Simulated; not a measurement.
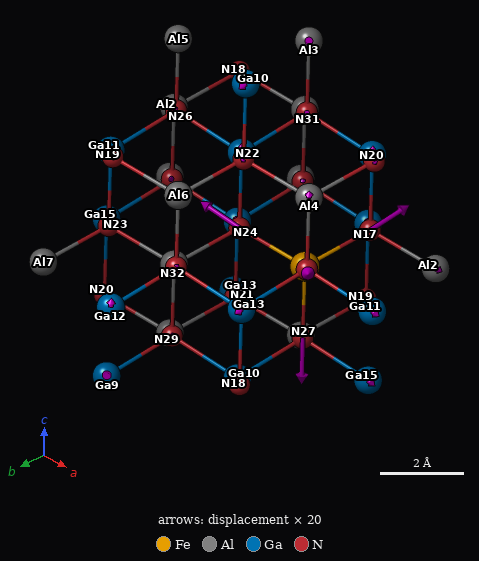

A relaxation of a defect cell of composition Al7Ga8FeN16. The starting structure is drawn; purple arrows show the displacements, 20 times their true length.

A ball-and-stick model of the atoms within 5.0 Å of the atom that moves most (axes of the conventional cell (2 times the calculation's cell)), seen from a free direction. Lengths and directions refer to the drawn axes.

Case: Fe on a Al site (c), charge +0, atoms relaxed at the host's cell.

Theory: DFT PBE, scalar-relativistic, plane waves, PAW.

The input:
```yaml
crystal:
  lattice:
    - [6.3365469518, 0.0, -4.4631407588]
    - [-6.3365469518, 0.0, -4.4631407588]
    - [0.0, 6.3365469518, 4.4631407588]
  atoms:
    - { symbol: Fe, position: [0.25, 0.5, 0.25], spin: 4.0 }
    - { symbol: Al, position: [0.0, 0.25, 0.75] }
    - { symbol: Al, position: [0.5, 0.25, 0.25] }
    - { symbol: Al, position: [0.0, 0.75, 0.25] }
    - { symbol: Al, position: [0.75, 0.5, 0.75] }
    - { symbol: Al, position: [0.25, 0.0, 0.75] }
    - { symbol: Al, position: [0.75, 0.0, 0.25] }
    - { symbol: Al, position: [0.5, 0.75, 0.75] }
    - { symbol: Ga, position: [0.0, 0.0, 0.0] }
    - { symbol: Ga, position: [0.75, 0.75, 0.5] }
    - { symbol: Ga, position: [0.25, 0.75, 0.0] }
    - { symbol: Ga, position: [0.75, 0.25, 0.0] }
    - { symbol: Ga, position: [0.5, 0.0, 0.5] }
    - { symbol: Ga, position: [0.0, 0.5, 0.5] }
    - { symbol: Ga, position: [0.5, 0.5, 0.0] }
    - { symbol: Ga, position: [0.25, 0.25, 0.5] }
    - { symbol: "N", position: [0.0058625419, 0.2558625419, 0.0] }
    - { symbol: "N", position: [0.7558625419, 0.0058625419, 0.5] }
    - { symbol: "N", position: [0.2558625419, 0.0058625419, 0.0] }
    - { symbol: "N", position: [0.7558625419, 0.5058625419, 0.0] }
    - { symbol: "N", position: [0.5058625419, 0.2558625419, 0.5] }
    - { symbol: "N", position: [0.0058625419, 0.7558625419, 0.5] }
    - { symbol: "N", position: [0.5058625419, 0.7558625419, 0.0] }
    - { symbol: "N", position: [0.2558625419, 0.5058625419, 0.5] }
    - { symbol: "N", position: [0.2441374581, 0.7441374581, 0.25] }
    - { symbol: "N", position: [0.9941374581, 0.4941374581, 0.75] }
    - { symbol: "N", position: [0.4941374581, 0.4941374581, 0.25] }
    - { symbol: "N", position: [0.9941374581, 0.9941374581, 0.25] }
    - { symbol: "N", position: [0.7441374581, 0.7441374581, 0.75] }
    - { symbol: "N", position: [0.2441374581, 0.2441374581, 0.75] }
    - { symbol: "N", position: [0.7441374581, 0.2441374581, 0.25] }
    - { symbol: "N", position: [0.4941374581, 0.9941374581, 0.75] }
  host:
    lattice:
      - [3.1682734759, 0.0, 0.0]
      - [0.0, 3.1682734759, 0.0]
      - [0.0, 0.0, 4.4631407588]
    atoms:
      - { symbol: Al, position: [0.5, 0.5, 0.5] }
      - { symbol: Ga, position: [0.0, 0.0, 0.0] }
      - { symbol: "N", position: [0.5, 0.0, 0.7382749162] }
      - { symbol: "N", position: [0.0, 0.5, 0.2617250838] }
basis:
  ecutwfc: 420
  xc_grid: 2
kpoints:
  mp_grid: { grid: [2, 2, 2], shift: [0.5, 0.5, 0.5] }
hamiltonian:
  xc: pbe
scf:
  occupations: { method: gaussian, width: 0.01 }
output:
  forces: true
  stress: false
  eigenvalues: true
  populations: true
  charged_corrections:
    defect_position: [0.25, 0.5, 0.25]
    epsilon: [[9.6244, 0.0, 0.0], [0.0, 9.6244, 0.0], [0.0, 0.0, 9.6691]]
  write_density: true
  write_potential: true
  elf: true
  volumetric_format: npy
magnetization:
  spin_polarized: true
relax:
  adjacent_minimum: "off"
  f_tol: 0.025
  max_steps: 45
```

Run as
```bash
dft run input.yaml --threads 4 --pin off --max-ram 6144MiB --backend cpu --events-out ev --progress --plain --runs-dir out
```

> Atoms of which element are displaced furthest, and by how much?

Nitrogen: up to 0.061 Å, against 0.012 Å for gallium.

> What did the optimiser do to the structure, and how much energy did it gain?

The largest moves, 0.061 Å, are those of N17, N24, N25 and N27. N24 goes along [−1 1 1]. By element the largest moves are N 0.061 Å, Ga 0.012 Å, Al 0.010 Å. Fe stays in place. The lattice vectors keep their values. Some distances before and after: Fe1–N17 1.908 → 1.969 Å, Al2–N17 1.908 → 1.899 Å. The energy falls by 0.143 eV per cell of the calculation in 3 geometry steps. Largest force component: 0.98 eV/Å at the start, 0.019 eV/Å at the end. The run took 33 s on 4 threads of Intel(R) Xeon(R) 6975P-C (Granite Rapids) (shared host), peak memory 1.4 GiB.

Limits of the set-up: the periodic images lie only 7.8 Å apart, so the values are limited by the cell's size.
